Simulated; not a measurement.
## Mg16HO16: one change and its effect

System: Mg16HO16 (defect cell, 33 atoms in the cell, total charge +1).
Method of run 1: DFT PBE, scalar-relativistic, plane waves, PAW, no spin polarisation.

The structure derives from a Materials Project entry. Text and figures count atoms from 1; the logs count them from 0 in places.

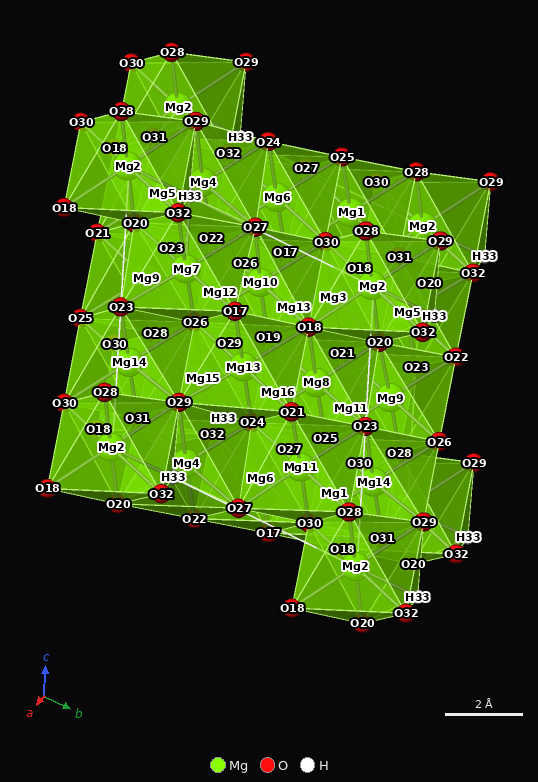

The starting structure (polyhedral view of the cell of the calculation, seen slightly off an axis; polyhedra are completed across the faces of the cell; atoms are numbered from 1 in the order of the input). An atom can appear more than once, as a periodic image.

## The input, run 1
```yaml
crystal:
  lattice:
    - [-4.2535896556, 4.2535896556, -4.2535896556]
    - [4.2535896556, 4.2535896556, 4.2535896556]
    - [4.2535896556, -4.2535896556, -4.2535896556]
  atoms:
    - { symbol: Mg, position: [0.2510119457, 0.7518862381, 0.0011464902] }
    - { symbol: Mg, position: [0.0007715443, -0.0065372342, 0.0016457709] }
    - { symbol: Mg, position: [0.4981298034, 0.7484090984, 0.7505311509] }
    - { symbol: Mg, position: [0.7406038836, 0.248001435, -0.0020928148] }
    - { symbol: Mg, position: [0.2504826183, -0.0009731627, 0.7500155675] }
    - { symbol: Mg, position: [0.5016133529, 0.5012874157, 0.0011421545] }
    - { symbol: Mg, position: [0.0048918573, 0.2502941457, 0.745743681] }
    - { symbol: Mg, position: [0.7492624346, 0.7484095709, 0.4994041423] }
    - { symbol: Mg, position: [0.4981247351, -0.000460084, 0.4994001951] }
    - { symbol: Mg, position: [0.748743191, 0.5007521093, 0.7500152848] }
    - { symbol: Mg, position: [-0.0001231185, 0.7518878781, 0.252282715] }
    - { symbol: Mg, position: [0.2510038984, 0.2501545754, 0.5028871666] }
    - { symbol: Mg, position: [-0.0001237503, 0.5012889367, 0.5028906502] }
    - { symbol: Mg, position: [0.7487455591, -0.0009764142, 0.251755222] }
    - { symbol: Mg, position: [0.5016102053, 0.2501541679, 0.2522772911] }
    - { symbol: Mg, position: [0.2558744784, 0.5057981096, 0.257932815] }
    - { symbol: O, position: [0.2507094741, 0.5009872492, 0.7530458258] }
    - { symbol: O, position: [-0.0001217431, 0.7512207596, 0.7503142616] }
    - { symbol: O, position: [0.4988078924, 0.498248569, 0.5000774182] }
    - { symbol: O, position: [0.7309474062, -0.0155588873, 0.7385155225] }
    - { symbol: O, position: [0.2479715937, 0.7490846725, 0.5000758267] }
    - { symbol: O, position: [0.5009417991, 0.250153575, 0.7503099996] }
    - { symbol: O, position: [-0.0001242064, -0.0006826265, 0.5022109468] }
    - { symbol: O, position: [0.7517788764, 0.5009888487, 0.251980185] }
    - { symbol: O, position: [0.4988050679, 0.7490822049, 0.249236853] }
    - { symbol: O, position: [0.7490401251, 0.2501526471, 0.502209312] }
    - { symbol: O, position: [0.0023857392, 0.5163582428, 0.0064468514] }
    - { symbol: O, position: [0.2507078113, 0.0020494895, 0.2519774732] }
    - { symbol: O, position: [-0.0014191953, 0.2534659319, 0.2701562939] }
    - { symbol: O, position: [0.749044703, 0.7512202154, 0.0011452699] }
    - { symbol: O, position: [0.500944038, -0.0006834977, 0.0011443346] }
    - { symbol: O, position: [0.2650128481, 0.2542726015, 0.0018466938] }
    - { symbol: H, position: [-0.0015334571, 0.2466117543, 0.0014226881] }
  host:
    lattice:
      - [0.0, 2.1267948278, 2.1267948278]
      - [2.1267948278, 0.0, 2.1267948278]
      - [2.1267948278, 2.1267948278, 0.0]
    atoms:
      - { symbol: Mg, position: [0.0, 0.0, 0.0] }
      - { symbol: O, position: [0.5, 0.5, 0.5] }
total_charge: 1
basis:
  ecutwfc: 420
  xc_grid: 2
kpoints:
  mp_grid: { grid: [2, 2, 2], shift: [0.5, 0.5, 0.5] }
hamiltonian:
  xc: pbe
scf:
  occupations: { method: gaussian, width: 0.01 }
output:
  forces: true
  stress: false
  eigenvalues: true
  charged_corrections:
    defect_position: [0.0, 0.25, 0.0]
    epsilon: [[11.1915, 0.0, 0.0], [0.0, 11.1915, 0.0], [0.0, 0.0, 11.1915]]
  write_density: true
  write_potential: true
  elf: true
  volumetric_format: npy
relax:
  adjacent_minimum: "off"
  f_tol: 0.025
  max_steps: 45
```

Command:
```bash
dft run input.yaml --threads 4 --pin off --max-ram 10240MiB --backend cpu --events-out ev --progress --plain --runs-dir out
```

Hardware: 4 threads of Oxide Virtual Turin-like (Zen 5), 32 GiB of memory available, shared host.

## Output, shortened to warnings, some set-up lines, iterations and results (run 1)
```
Basis set: ecut = 420 eV, 6051 PW (Γ), exchange–correlation on 100×100×100 points (8 copies of the dense FFT grid, shifted against one another)
Symmetry: 1 space group operations
k-points: 4 of 8 (time reversal used)
Initial density: superposition of atomic densities (neutral atoms scaled as one to the charged cell's electrons: chi_scale 0, normalization atom), corrected by the library's trained network
[...]
SCF iter   1: F=—  HF=-39928.957622 eV  |F-HF|=—  |Δ(HF+E_count)|=         —  Δρ=2.44e-2  dr2=2.80e0  ethr=1.77e-3  ⟨swp⟩=6.0  Hψ=2698  notcnv=0  defer=11
SCF iter   2: F=—  HF=-39928.270308 eV  |F-HF|=—  |Δ(HF+E_count)|=   6.87e-1  Δρ=1.30e-2  dr2=8.85e-1  ethr=1.09e-3  ⟨swp⟩=2.0  Hψ=968  notcnv=0  defer=100
SCF iter   3: F=—  HF=-39927.956733 eV  |F-HF|=—  |Δ(HF+E_count)|=   3.14e-1  Δρ=1.86e-3  dr2=1.81e-2  ethr=3.46e-4  ⟨swp⟩=3.0  Hψ=988  notcnv=0  defer=100
SCF iter   4: F=—  HF=-39927.951026 eV  |F-HF|=—  |Δ(HF+E_count)|=   5.71e-3  Δρ=6.78e-4  dr2=1.91e-3  ethr=7.09e-6  ⟨swp⟩=2.0  Hψ=968  notcnv=0  defer=100
SCF iter   5: F=—  HF=-39927.950438 eV  |F-HF|=—  |Δ(HF+E_count)|=   5.88e-4  Δρ=1.14e-4  dr2=4.14e-5  ethr=7.46e-7  ⟨swp⟩=2.0  Hψ=865  notcnv=0  defer=100
[... 111 lines ...]
SCF iter   4: F=—  HF=-39930.548035 eV  |F-HF|=—  |Δ(HF+E_count)|=   3.73e-8  Δρ=6.23e-6  dr2=1.06e-7  ethr=4.86e-10  ⟨swp⟩=2.0  Hψ=991  notcnv=0  defer=101
SCF iter   5: F=-39930.548035 eV  HF=-39930.548035 eV  |F-HF|=2.12e-9  |Δ(HF+E_count)|=   1.79e-8  Δρ=1.29e-6  dr2=5.50e-9  ethr=4.16e-11  ⟨swp⟩=2.0  Hψ=799  notcnv=0  …
SCF iter   6: F=-39930.548035 eV  HF=-39930.548035 eV  |F-HF|=8.73e-11  |Δ(HF+E_count)|=  4.37e-11  Δρ=3.18e-7  dr2=2.86e-10  ethr=2.15e-12  ⟨swp⟩=10.2  Hψ=4103  notcnv=0
SCF 15 converged in 6 iterations: F = -39930.548035 eV  dr2 = 2.86e-10
relax step  15: F+E_penalty+E_count = -39930.54803526 eV  Δ(F+E_penalty+E_count) = -3.177e-4 eV  max|allowed force component| = 1.630e-3 eV/Å  Δτ_max = 0.0105 Å  (6 SCF …
SCF converged after 6 iterations
Free energy (F): -39930.548035 eV
Harris-Foulkes:  -39930.548035 eV  (|F-HF|=8.73e-11)
Internal energy: -39930.548035 eV  (E = F + TS)
E sigma→0 (E₀):  -39930.548035 eV
Fermi energy:    10.454440 eV
--- Per-component energies (eV) ---
  E_band       = -4771.427460
  E_kinetic    = 4086.131802
  E_local      = -25965.816628  (includes V_loc(G=0)·N_el)
  E_nonlocal   = 2284.385229
  E_hartree    = 8992.215992
  E_xc         = -1681.710735
  E_vxc        = -2154.724544  (∫ρ·V_xc dr)
  E_paw        = -7202.621055  (= ΣΔE_a)
  E_vpaw       = -1005.873732  (= ΣTr[D̂ρ^β])
  E_aug_tail   = 0.038230  (compensation charges beyond the density's cutoff)
  E_ewald      = -20443.170869
  E_smearing   = -0.000000  (= −TS)
  E_closure    = -0.000000  (closes the sum)
  E_deformation_potential = 17.920450  (in the stress; not in F)
  Σ components = -39930.548035   (vs F -39930.548035, Δ=0.00e0)
--- Forces (eV/Å), atoms counted from 1 ---
  atom   1  Mg    -0.00036171     0.00011037    -0.00034708
  atom   2  Mg     0.00050135     0.00025403     0.00144588
  atom   3  Mg    -0.00018056     0.00026186     0.00005086
  atom   4  Mg    -0.00044117     0.00041151    -0.00059087
  atom   5  Mg    -0.00016397     0.00013094     0.00025002
  atom   6  Mg     0.00037904     0.00026769     0.00026077
  atom   7  Mg     0.00051328    -0.00046054    -0.00053126
  atom   8  Mg     0.00016210    -0.00019447     0.00002572
  atom   9  Mg    -0.00008524    -0.00018543    -0.00042143
  atom  10  Mg    -0.00029066    -0.00014664    -0.00001046
  atom  11  Mg     0.00037936    -0.00023453    -0.00044728
  atom  12  Mg    -0.00019678    -0.00001767    -0.00021020
  atom  13  Mg     0.00046880     0.00028441     0.00021505
  atom  14  Mg     0.00009615     0.00004256    -0.00000016
  atom  15  Mg     0.00015240    -0.00010340    -0.00027260
  atom  16  Mg     0.00019489     0.00036206    -0.00022507
  atom  17  O     -0.00009475    -0.00011429    -0.00010635
  atom  18  O      0.00025449     0.00015095    -0.00003122
  atom  19  O     -0.00038491    -0.00049396    -0.00019688
  atom  20  O     -0.00057854    -0.00053006     0.00038197
  atom  21  O     -0.00004542    -0.00049798     0.00039350
  atom  22  O     -0.00026087     0.00007778    -0.00015553
  atom  23  O      0.00022362    -0.00016365    -0.00012664
  atom  24  O     -0.00023940    -0.00002781    -0.00004742
  atom  25  O     -0.00059308    -0.00001693     0.00060587
  atom  26  O      0.00013161    -0.00036265    -0.00015775
  atom  27  O     -0.00042262    -0.00025889    -0.00017518
  atom  28  O     -0.00017768    -0.00003895     0.00040114
  atom  29  O     -0.00040082    -0.00008630     0.00006300
[...]
```

Run 2 used a changed input.

## The two runs side by side

| quantity | run 1 | run 2 |
| --- | --- | --- |
| outcome | converged | converged |
| free energy per atom (eV) | −1210.0166 | −1209.3258 |
| gap on the mesh (eV) | 5.69 | 3.56 |
| largest force (eV/Å) | 0.002 | 0.034 |
| SCF iterations | 91 | 25 |
| irreducible k-points | 4 | 4 |
| wall time (shared host) | 1.7 min | 41 s |

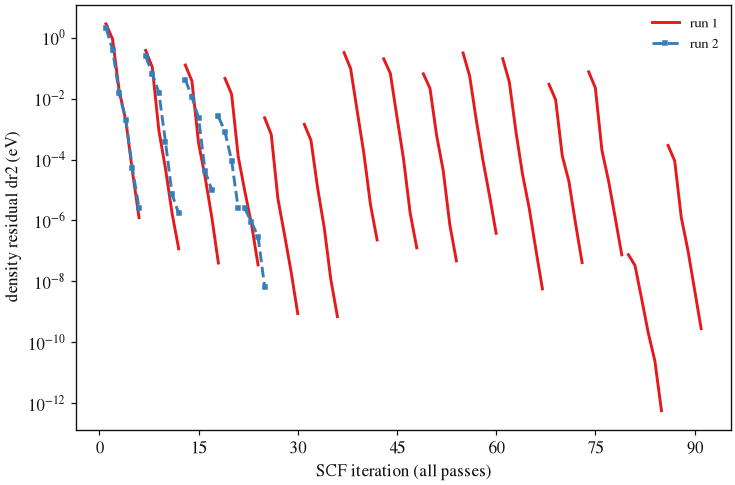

Convergence of the two runs: density residual dr2 against the SCF iteration. A break in a curve parts two SCF passes. Run 1 takes 91 iterations in all, and run 2 takes 25.

What was changed in the input?

The change (lines with − go, lines with + come):
```diff
-total_charge: 1
+total_charge: -1
```

The total energies belong to different systems, so their difference says nothing on which is more stable or more accurate. The gap on the mesh goes from 5.69 to 3.56 eV. The largest force goes from 0.002 to 0.034 eV/Å. A charged cell is computed with a uniform neutralising background, so its energy and pressure depend on the cell and aren't those of a real crystal. The SCF takes 25 iterations over all geometry steps against 91. On the same kind of shared host run 2 took about 0.39 times as long.

## Output, shortened to warnings, some set-up lines, iterations and results (run 2)
```
Basis set: ecut = 420 eV, 6051 PW (Γ), exchange–correlation on 100×100×100 points (8 copies of the dense FFT grid, shifted against one another)
Symmetry: 1 space group operations
k-points: 4 of 8 (time reversal used)
Initial density: superposition of atomic densities (neutral atoms scaled as one to the charged cell's electrons: chi_scale 0, normalization atom), corrected by the library's trained network
[...]
SCF iter   1: F=—  HF=-39907.299016 eV  |F-HF|=—  |Δ(HF+E_count)|=         —  Δρ=2.20e-2  dr2=2.06e0  ethr=1.77e-3  ⟨swp⟩=6.0  Hψ=2718  notcnv=0  defer=6
SCF iter   2: F=—  HF=-39906.687434 eV  |F-HF|=—  |Δ(HF+E_count)|=   6.12e-1  Δρ=9.96e-3  dr2=4.04e-1  ethr=7.99e-4  ⟨swp⟩=2.0  Hψ=972  notcnv=0  defer=104
SCF iter   3: F=—  HF=-39906.545969 eV  |F-HF|=—  |Δ(HF+E_count)|=   1.41e-1  Δρ=2.65e-3  dr2=1.48e-2  ethr=1.57e-4  ⟨swp⟩=3.0  Hψ=952  notcnv=0  defer=104
SCF iter   4: F=—  HF=-39906.544988 eV  |F-HF|=—  |Δ(HF+E_count)|=   9.81e-4  Δρ=9.22e-4  dr2=2.03e-3  ethr=5.73e-6  ⟨swp⟩=2.0  Hψ=836  notcnv=0  defer=104
SCF iter   5: F=—  HF=-39906.545127 eV  |F-HF|=—  |Δ(HF+E_count)|=   1.39e-4  Δρ=1.35e-4  dr2=5.18e-5  ethr=7.87e-7  ⟨swp⟩=2.5  Hψ=818  notcnv=0  defer=104
[... 25 lines ...]
SCF iter   2: F=—  HF=-39907.751159 eV  |F-HF|=—  |Δ(HF+E_count)|=   4.49e-6  Δρ=2.05e-5  dr2=8.86e-7  ethr=9.60e-10  ⟨swp⟩=2.0  Hψ=748  notcnv=0
SCF iter   3: F=—  HF=-39907.751159 eV  |F-HF|=—  |Δ(HF+E_count)|=   2.60e-7  Δρ=1.11e-5  dr2=2.98e-7  ethr=3.43e-10  ⟨swp⟩=2.0  Hψ=960  notcnv=0
SCF iter   4: F=-39907.751159 eV  HF=-39907.751159 eV  |F-HF|=4.37e-11  |Δ(HF+E_count)|=   4.81e-8  Δρ=1.82e-6  dr2=6.55e-9  ethr=3.88e-11  ⟨swp⟩=7.0  Hψ=3909  notcnv=0
SCF 5 converged in 4 iterations: F = -39907.751159 eV  dr2 = 6.55e-9
relax step   5: F+E_penalty+E_count = -39907.75115916 eV  Δ(F+E_penalty+E_count) = -5.561e-7 eV  max|allowed force component| = 2.055e-2 eV/Å  Δτ_max = 0.0000 Å  (4 SCF …
SCF converged after 4 iterations
Free energy (F): -39907.751159 eV
Harris-Foulkes:  -39907.751159 eV  (|F-HF|=4.37e-11)
Internal energy: -39907.751159 eV  (E = F + TS)
E sigma→0 (E₀):  -39907.751159 eV
Fermi energy:    11.927768 eV
--- Per-component energies (eV) ---
  E_band       = -4752.744544
  E_kinetic    = 4119.734274
  E_local      = -25931.316254  (includes V_loc(G=0)·N_el)
  E_nonlocal   = 2289.109189
  E_hartree    = 8977.075940
  E_xc         = -1702.323601
  E_vxc        = -2181.850968  (∫ρ·V_xc dr)
  E_paw        = -7202.385896  (= ΣΔE_a)
  E_vpaw       = -1002.610469  (= ΣTr[D̂ρ^β])
  E_aug_tail   = 0.038203  (compensation charges beyond the density's cutoff)
  E_ewald      = -20457.683015
  E_smearing   = -0.000000  (= −TS)
  E_closure    = -0.000000  (closes the sum)
  E_deformation_potential = -17.920450  (in the stress; not in F)
  Σ components = -39907.751159   (vs F -39907.751159, Δ=0.00e0)
--- Forces (eV/Å), atoms counted from 1 ---
  atom   1  Mg     0.00164315    -0.00175687     0.00218393
  atom   2  Mg     0.01978770     0.02055288     0.01884085
  atom   3  Mg    -0.00090545     0.00256751     0.00114665
  atom   4  Mg    -0.01838624     0.02004596    -0.01858480
  atom   5  Mg     0.00184680     0.00097793    -0.00150069
  atom   6  Mg    -0.00140929    -0.00216843    -0.00121948
  atom   7  Mg     0.01939186    -0.01925092    -0.01808184
  atom   8  Mg     0.00150481    -0.00069614     0.00098229
  atom   9  Mg    -0.00124271    -0.00119077    -0.00206545
  atom  10  Mg     0.00211328     0.00187162    -0.00139173
  atom  11  Mg    -0.00169129     0.00182512     0.00234472
  atom  12  Mg     0.00181371    -0.00186161     0.00212505
  atom  13  Mg    -0.00215102    -0.00148245    -0.00206172
  atom  14  Mg     0.00107884     0.00184500    -0.00161603
  atom  15  Mg    -0.00154450     0.00101425     0.00079112
  atom  16  Mg    -0.01848976    -0.01826042     0.01810549
  atom  17  O     -0.00161066    -0.00045897     0.00137499
  atom  18  O     -0.00106578    -0.00126318    -0.00135365
  atom  19  O      0.00157651     0.00141859    -0.00006916
  atom  20  O      0.00093754     0.00207988    -0.00206206
  atom  21  O     -0.00051755     0.00157841    -0.00176944
  atom  22  O      0.00108604    -0.00150269    -0.00017568
  atom  23  O     -0.00050299     0.00124895     0.00133485
  atom  24  O      0.00009603    -0.00138764     0.00157135
  atom  25  O      0.00127000     0.00002235    -0.00150527
  atom  26  O     -0.00161311     0.00117971     0.00065675
  atom  27  O     -0.00119100    -0.00071022     0.00009563
  atom  28  O     -0.00160326    -0.00156857    -0.00044736
  atom  29  O     -0.00165778     0.00013514     0.00017177
[...]
```

For both runs: The cell is charged and computed with a neutralising background, so its energy and pressure depend on the cell and aren't those of a real crystal.
